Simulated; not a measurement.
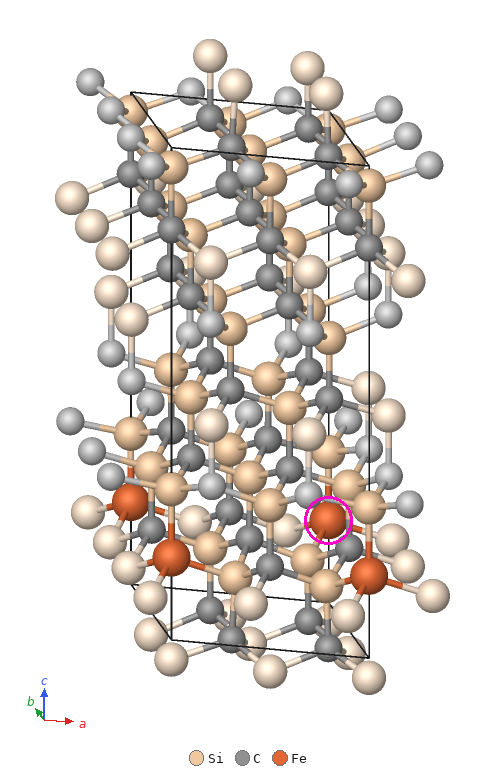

We look at a ball-and-stick model of the crystal slightly off an axis. Atoms at the boundary of the simulation cell (the box) are drawn once for each face, edge or corner they touch. Every bond is drawn to its end, so some atoms lie outside the box, in fainter colours.

Cell parameters: a = 6.19 Å, b = 6.19 Å, c = 15.17 Å, α = 90.00°, β = 90.00°, γ = 120.00°.

Sticks mark C–Si up to 2.17 Å, Fe–Si up to 2.31 Å (cut-off distances).

The composition is FeSi24C23.

Question: Describe the environment of the C atoms.

Answer: Each C has four Si in a distorted tetrahedral arrangement at about 1.9 Å.

Question: Look at the ringed atom: what is it and what does it bond to?

Answer: It is the only iron atom in the cell, bonded to four Si in a tetrahedral arrangement at about 2.1 Å.

Question: How far does the bonding extend?

Answer: The bonds build a three-dimensional framework.

Its origin is a structure as deposited in the Crystallography Open Database, repeated into a supercell with a point defect put in. The atoms were relaxed in a fixed cell with DFT, PBE, plane-wave PAW, scalar-relativistic.

Cost: a run of the calculation behind this (48 atoms in its input) needed 12 min on 4 threads of Arm Neoverse V1, with a peak memory of 3.7 GiB. Launch command: `dft run input.yaml --threads 4 --pin off --max-ram 10240MiB --backend cpu --events-out ev --progress --plain --runs-dir out`. The host was shared, so the time is rough. The program was a development build.
